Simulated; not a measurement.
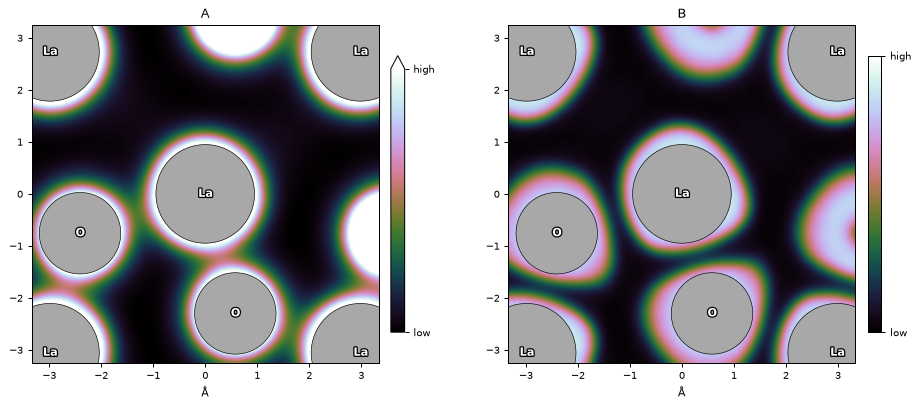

LaLuO3: 2 fields on the (010) plane of the conventional cell, with unlabelled colour scales. Grey discs cover the atomic cores.

Space group Pnma; a structure from a database of computed crystals, not necessarily the ambient phase; computed pressure about 3 GPa in this cell.

Method: DFT, r2SCAN, plane-wave PAW, default files, scalar-relativistic.

### Which field does each panel show? The fields are: electron localisation function and valence pseudo-density.

Panel A: valence pseudo-density. Panel B: electron localisation function. From the grid: La–O (2.37 Å): ρ is about 0.49 e/Å³ halfway; the ELF is about 0.25 at the midpoint (a largely ionic contact). La–O (2.52 Å): the density is about 0.37 e/Å³ at the midpoint; the ELF is about 0.20 at the midpoint; a closed-shell, largely ionic contact.

The run behind this (20 atoms in its input) took 1.8 min of wall time on one thread of Intel Xeon Platinum 8375C (Ice Lake), with a peak memory of 1.5 GiB. The host was shared, and the program was a development build.
